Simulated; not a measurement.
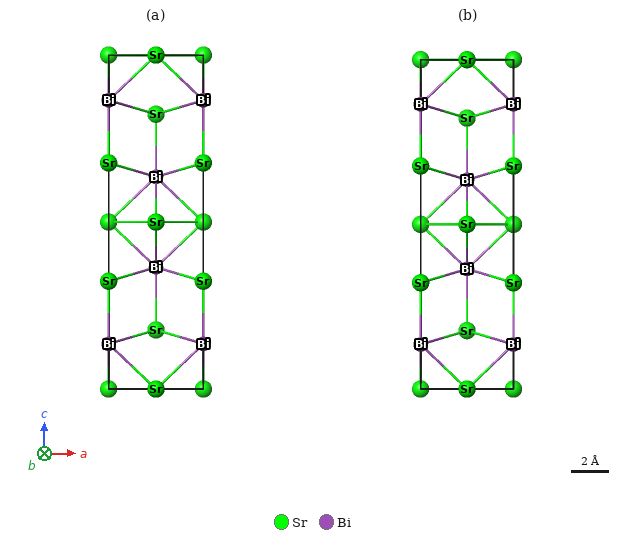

The structure of a crystal of Sr₂Bi (set up in I4/mmm) before (left) and after (right) a relaxation, at one scale.

A ball-and-stick model of the conventional cell (2 times the calculation's cell), seen along the b axis. Lengths and directions refer to the drawn axes.

Case: relaxed again under DFT PBEsol, scalar-relativistic, plane waves, PAW.

Level of theory: DFT PBEsol, scalar-relativistic, plane waves, PAW.

Input
```yaml
crystal:
  lattice:
    - [-2.5715052844, 2.5715052844, 9.0669661989]
    - [2.5715052844, -2.5715052844, 9.0669661989]
    - [2.5715052844, 2.5715052844, -9.0669661989]
  atoms:
    - { symbol: Sr, position: [0.5, 0.0, 0.5] }
    - { symbol: Sr, position: [0.0, 0.5, 0.5] }
    - { symbol: Sr, position: [0.3229301976, 0.3229301976, 0.0] }
    - { symbol: Sr, position: [0.6770698024, 0.6770698024, 0.0] }
    - { symbol: Bi, position: [0.1353840228, 0.1353840228, 0.0] }
    - { symbol: Bi, position: [0.8646159772, 0.8646159772, 0.0] }
basis:
  ecutwfc: 420
kpoints:
  mp_grid: { grid: [10, 10, 10] }
hamiltonian:
  xc: pbesol
scf:
  occupations: { method: gaussian, width: 0.1 }
output:
  forces: true
  stress: true
  eigenvalues: true
relax:
  adjacent_minimum: "off"
  f_tol: 0.005
  max_steps: 50
  cell: { stress_tol: 0.05 }
```

Command:
```bash
dft run input.yaml --threads 1 --pin off --max-ram 2560MiB --backend cpu --events-out ev --progress --plain --runs-dir out
```

Question: Summarise the run.

Answer: The largest moves relative to the cell, 0.005 Å, are those of Sr3 and Sr4. Sr4 goes along +c. By element the largest moves are Sr 0.005 Å, Bi 0.002 Å. The volume changes by −5.3 %, with a = b 5.143 → 5.040 Å (−2.0 %), c 18.134 → 17.883 Å (−1.4 %). Among the contacts that change: Sr1–Sr2 3.637 → 3.564 Å, Sr3–Bi6 3.714 → 3.642 Å, Sr1–Bi5 3.555 → 3.493 Å, Sr3–Bi5 3.401 → 3.351 Å. The space group stays I4/mmm (No. 139). After 3 accepted moves (4 points after the start) the energy has fallen by 9.2 meV per atom. The largest force component goes from 0.055 to 0.0027 eV/Å. The pressure goes from −1.33 to 0.01 GPa. The SCF was repeated once at an unchanged geometry on a basis and grid sized afresh for the cell, which shifted the energy by 0.1 meV per atom at most. Cost: 5.7 min on 1 thread of Arm Neoverse V1 (shared host), peak memory 0.93 GiB.
